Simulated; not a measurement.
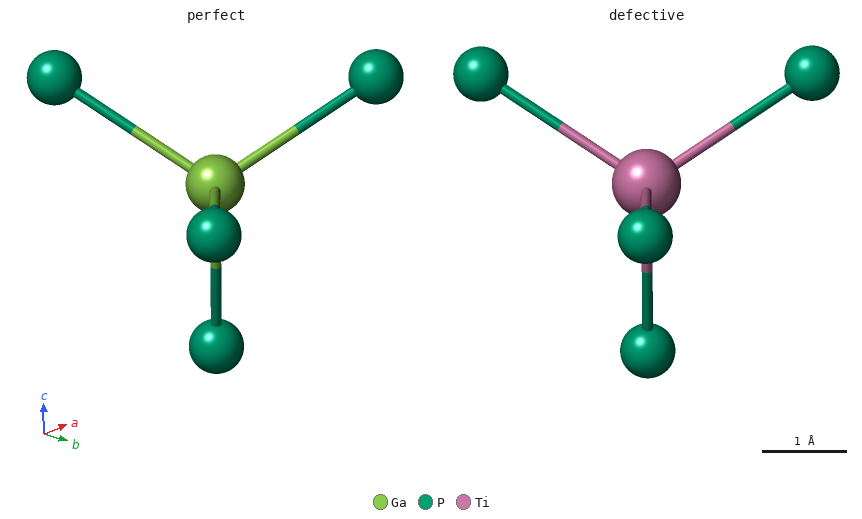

Left: perfect GaP. Right: the same region with one point defect, after relaxing the atoms in a supercell of 32 sites. Style: ball-and-stick. Shown: the atoms within 3.3 Å of one point, from a free direction.

All numbers below come from DFT r2SCAN, scalar-relativistic, plane waves, PAW. Set-up: plane-wave cutoff 500 eV; k-point mesh 2 × 2 × 2; occupations gaussian; smearing width 0.01 eV; mesh shifted by (0.5, 0.5, 0.5); collinear spin. The cell is small and the k-mesh coarse, so the numbers are rough. A uniform background neutralises the charged cell. The axes drawn are those of the host's conventional cell.

### Which defect is it?

A gallium atom is replaced by titanium.

The charge state of the cell is −1.

### What does the relaxation do around it?

In the host the Ga atom has 4 P at 2.36 Å; the Ti atom ends with 4 P at 2.43 Å. Of the host's atoms, a phosphorus atom moves furthest from its site, by 0.07 Å. The cell's net moment is 2.00 μB.

Wall-clock times with 32 atoms in the input, where recorded: r2SCAN single point, 15 s; r2SCAN relaxation, 6.1 min. They ran on 8 threads of Intel Xeon at 2.5 GHz (Skylake/Cascade Lake). The times give a sense of scale, and aren't a controlled comparison. The machines were shared, so the times are rough. The program was a development build.
